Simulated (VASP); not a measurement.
# Energy of AlRu along an even scaling of the cell

System: AlRu (Pm-3m, 2 atoms in the cell).
Method: Kohn-Sham DFT of a periodic cell, PBEsol, VASP PAW PBE potentials, recommended, no spin polarisation (VASP 6.6.1).

The 7 runs differ only in the geometry, by an even scaling of the cell at fixed fractional positions. The structure derives from an entry of the Crystallography Open Database.

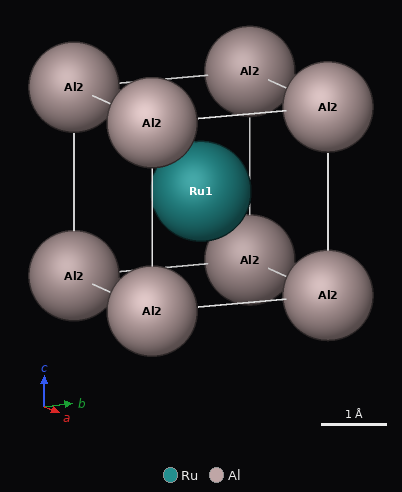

Figure 1. The structure of run 4 (spheres-only view of the cell of the calculation, seen slightly off an axis; atoms are numbered from 1 in the order of the input).

## INCAR of run 4
```
PREC = Accurate ; ENCUT = 520
EDIFF = 1E-7 ; ISMEAR = -1
SIGMA = 0.05 ; LREAL = F
LASPH = T ; NELM = 100
ALGO = Normal ; ISIF = 2
LWAVE = F ; LCHARG = T
GGA = PS ; LELF = T
LVHAR = T ; NBANDS = 16
```

## KPOINTS of run 4
```
regular mesh
0
Gamma
  9 9 9
```

## POSCAR of run 4
```
AlRu
1.0
    2.9916000000      0.0000000000      0.0000000000
    0.0000000000      2.9916000000      0.0000000000
    0.0000000000      0.0000000000      2.9916000000
Ru Al
1 1
Direct
    0.5000000000      0.5000000000      0.5000000000
    0.0000000000      0.0000000000      0.0000000000
```

Command:
```bash
cat potpaw_PBE.64/Ru_pv/POTCAR potpaw_PBE.64/Al/POTCAR > POTCAR
mpirun -np 1 vasp_std > vasp.out
```

Lattice vectors (Å) and fractional positions of run 4:
```
   2.991600    0.000000    0.000000
   0.000000    2.991600    0.000000
   0.000000    0.000000    2.991600
Ru  0.500000  0.500000  0.500000
Al  0.000000  0.000000  0.000000
```

Run 3 has the same physical settings and fractional positions; its lattice vectors (Å) are:
```
   2.971522    0.000000    0.000000
   0.000000    2.971522    0.000000
   0.000000    0.000000    2.971522
```

## Results, with one run withheld

```tsv
run	volume per atom (Å³)	free energy per atom, from the lowest run given (meV)	pressure (GPa)
1	12.584	18.70	11.37
2	12.851	4.17	5.94
3	13.119	?	?
4	13.387	0.00	−3.27
5	13.655	8.67	−7.17
6	13.922	23.51	−10.67
7	14.190	43.89	−13.80
```

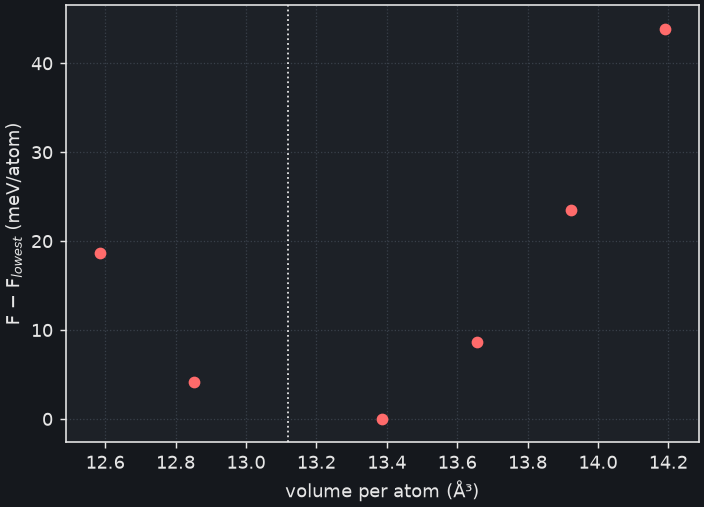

Figure 2. Free energy per atom of the runs given; the dotted line marks run 3.

What should run 3 give?

A cubic polynomial in V^(−2/3) (the Birch–Murnaghan form), fitted to the 6 runs given, misses them by at most 0.02 meV per atom. With x = V^(−2/3) − 0.17715 Å⁻², it reads F = 0.51954 − 2542.3 x + 6.3177e+05 x² + 8.7321e+05 x³ (meV per atom). At run 3 it gives −1.78 meV per atom, and the run itself gives −1.76. The slope of the fit gives a pressure −dF/dV of 1.16 GPa there, and the run prints 1.08 GPa. The two needn't agree exactly: the fit is approximate, and the printed stress carries an error of its own. The fit has its minimum at 13.187 Å³ per atom, where V d²F/dV² gives 221 GPa: the bulk modulus at this level, since symmetry fixes the shape and the positions.

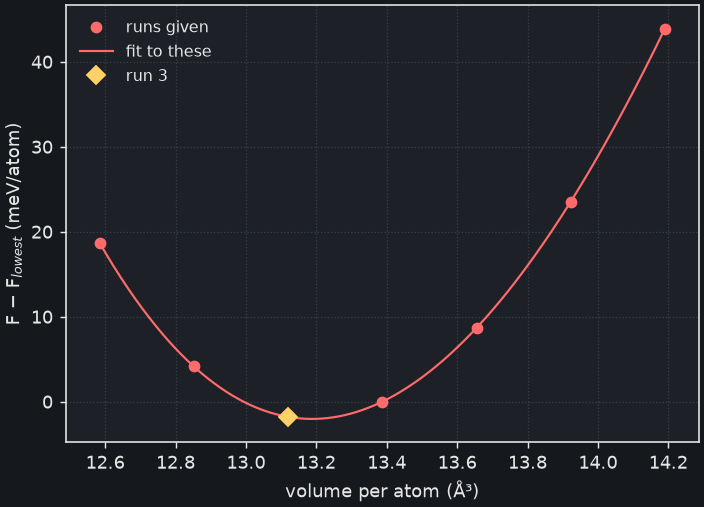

Figure 3. The fit and the withheld run.

## OSZICAR and lines of OUTCAR (run 3)
```
N       E                     dE             d eps       ncg     rms          rms(c)
DAV:   1     0.116799929045E+03    0.11680E+03   -0.92099E+03  1128   0.988E+02
DAV:   2    -0.144379805802E+02   -0.13124E+03   -0.12477E+03  1296   0.295E+02
DAV:   3    -0.163335010237E+02   -0.18955E+01   -0.18888E+01  1472   0.369E+01
DAV:   4    -0.163467057527E+02   -0.13205E-01   -0.13188E-01  1320   0.326E+00
DAV:   5    -0.163469136085E+02   -0.20786E-03   -0.20755E-03  1416   0.397E-01    0.138E+01
DAV:   6    -0.156237427626E+02    0.72317E+00   -0.26466E+00  1264   0.177E+01    0.239E+00
DAV:   7    -0.155457331305E+02    0.78010E-01   -0.20186E-01  1192   0.504E+00    0.215E+00
DAV:   8    -0.155256878300E+02    0.20045E-01   -0.21874E-02  1304   0.125E+00    0.225E-01
DAV:   9    -0.155250526103E+02    0.63522E-03   -0.10463E-03  1352   0.327E-01    0.148E-01
DAV:  10    -0.155250376742E+02    0.14936E-04   -0.48052E-05  1264   0.687E-02    0.135E-02
DAV:  11    -0.155250366877E+02    0.98648E-06   -0.14865E-06  1408   0.876E-03    0.653E-03
DAV:  12    -0.155250361838E+02    0.50392E-06   -0.79609E-08   880   0.320E-03    0.114E-03
DAV:  13    -0.155250362160E+02   -0.32181E-07   -0.56472E-09   680   0.724E-04
   1 F= -.15525036E+02 E0= -.15517764E+02  d E =-.145437E-01
[... from OUTCAR:]
  free energy    TOTEN  =       -15.52503622 eV
  energy without entropy =      -15.51049247  energy(sigma->0) =      -15.51776434
 E-fermi :  10.8025     XC(G=0): -12.7937     alpha+bet :-19.7144
  free  energy   TOTEN  =       -15.5250362160 eV
  energy  without entropy=      -15.5104924667  energy(sigma->0) =      -15.51776434
```

Wall time of the runs with 2 atoms in the input: PBEsol single point, 14 s; PBEsol equation of state (6 runs), 13 to 18 s each. They ran on one MPI rank of Intel Xeon Platinum 8375C (Ice Lake). The times give a sense of scale, and aren't a controlled comparison. The hosts were shared, so the times are rough.
